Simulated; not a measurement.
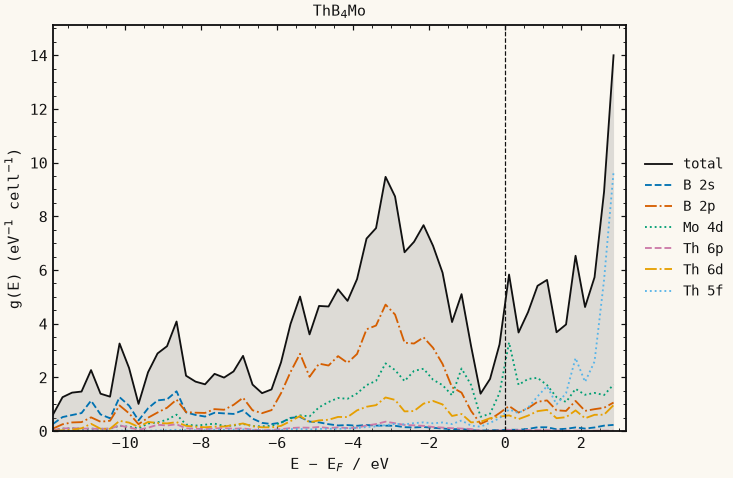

What does this figure show?

Density of states of ThB4Mo, space group Cmmm, 12 atoms in the cell, a database entry, rescaled. DFT with PBE, PAW plane waves, no spin polarisation, 5×5×8 k mesh, 420 eV cutoff. Energies are counted from the Fermi level. The partial curves are projected on Löwdin-orthogonalised atomic shells.

It is a metal. The density of states at the Fermi level isn't well fixed here: it changes fast, and within 0.3 eV it runs from 2.5 to 5.8 per eV and cell. By projected weight, the states within 0.3 eV of the Fermi level are Mo 4d (55 %), B 2p (20 %), Th 5f (15 %) and Th 6d (10 %).

The atoms aren't at rest in this cell (largest force 1.5 eV/Å), so the relaxed material can differ. Spin-orbit coupling is left out, which matters for Th.

Cost: the run behind this (12 atoms in its input) took 3.1 min (wall time) on one thread of Arm Neoverse V1, with a peak memory of 0.6 GiB. The host was shared, and the program was a development build.
